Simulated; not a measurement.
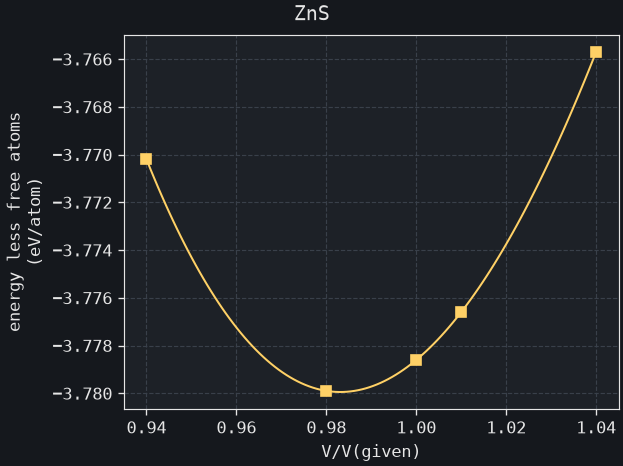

Plotted: energy less free atoms against V/V(given) for ZnS, space group P6_3mc (No. 186).

Starting cell:
```
Zn S
1.0
     3.81100    0.00000    0.00000
    -1.90550    3.30042    0.00000
     0.00000    0.00000    6.23400
Zn S
2 2
Direct
  0.33333 0.66667 0.00000
  0.66667 0.33333 0.50000
  0.33333 0.66667 0.38500
  0.66667 0.33333 0.88500
```

Calculation: periodic Kohn-Sham DFT of a crystal at fixed atoms, scaled to the stated factor times the given cell; pressure positive in compression, energy less spherical unpolarised free atoms. Level: PBEsol.

- method: all-electron LAPW
- relativity: scalar
- k mesh: 8×8×5
- occupations: Fermi–Dirac
- smearing width: 0.03 eV
- basis error target: 1 (meV/atom)
- nucleus: Gaussian

V(given) is 19.60 Å³/atom.

From this curve and the settings, what does the calculation give for the pressure at the same points?

The pressure falls from 3.882 GPa at V/V(given) 0.94 to −3.883 GPa at 1.04, and changes sign near 0.98.

| V/V(given) | pressure (GPa) |
| --- | --- |
| 0.94 | 3.882 |
| 0.98 | 0.253 |
| 1.00 | −1.281 |
| 1.01 | −1.986 |
| 1.04 | −3.883 |

Note: the atomic fractions, and in a volume scan the shape, are frozen while scaling, which makes layered, chain and framework solids too stiff.

Time and hardware: 5 timed runs behind this (inputs of 4 atoms) needed 15 to 66 s of wall time each (median 15 s), on one thread of AMD EPYC 9R45 (Zen 5) or Intel Xeon Platinum 8259CL (Skylake/Cascade Lake). Launch command of the longest: `dft run input.yaml --threads 1 --pin off --max-ram 4096MiB --backend cpu --events-out ev --progress --plain --runs-dir out`. The hosts were shared with other jobs. The program was a development build.
